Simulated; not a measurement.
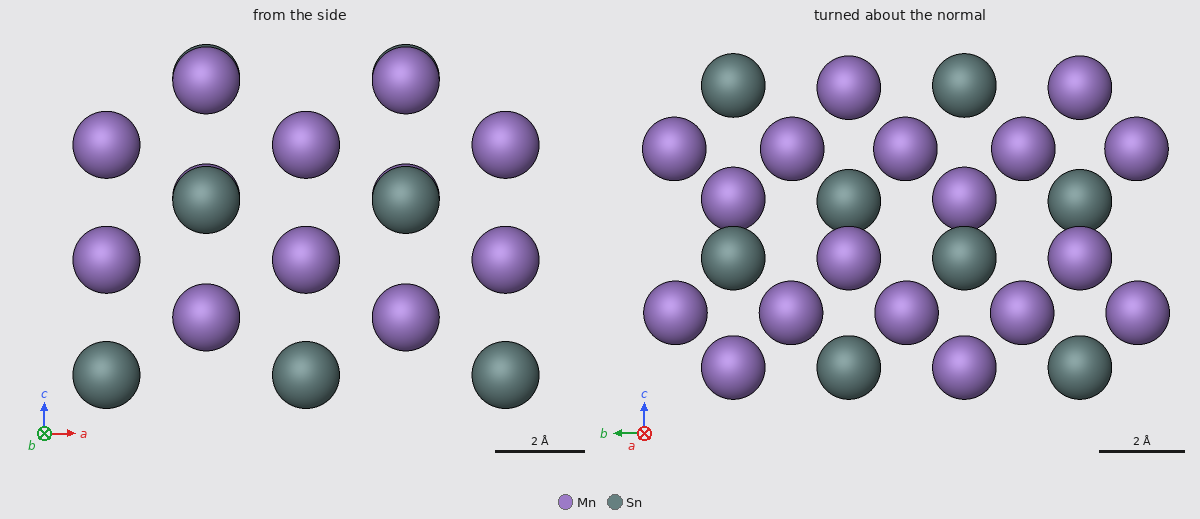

A spheres-only picture of a periodic slab, seen from the side and turned about the normal. The surface normal points up in side views; the vacuum is left out. 2×2 cells are drawn in the plane, with atoms at the edges repeated.

The cell holds 8 Mn, 4 Sn. The slab was cut from bulk Mn2Sn (P6_3/mmc).

Question: Which atoms form the outer planes?

Answer: The top face ends in Mn and Sn, the bottom face in Mn and Sn. The two faces are alike.

Question: Give the thickness from the bottom atom to the top atom.

Answer: About 7 Å from the lowest to the highest atom.

Question: What is the stacking of atomic planes, top to bottom?

Answer: Six planes: MnSn / Mn / MnSn / MnSn / Mn / MnSn.

Question: Along which plane was the crystal cut?

Answer: (1 0 0).

The model was built from a structure based on an entry of the Crystallography Open Database, from which, or from its relaxed cell, a slab was cut. The atoms were relaxed in a fixed cell with DFT PBE, scalar-relativistic, plane waves, PAW, but for six held in place.

Some atoms or directions were held in place while the rest relaxed, and force components of up to 0.7 eV/Å remain.

A run of the PBE relaxation behind this (12 atoms in its input) took 8.3 min of wall time on 4 threads of Intel Xeon at 2.5 GHz (Skylake/Cascade Lake), with a peak memory of 2.4 GiB. Launch command: `dft run input.yaml --threads 4 --pin off --max-ram 10240MiB --backend cpu --events-out ev --progress --plain --runs-dir out`. The host was shared, so the time is rough. The program was a development build.
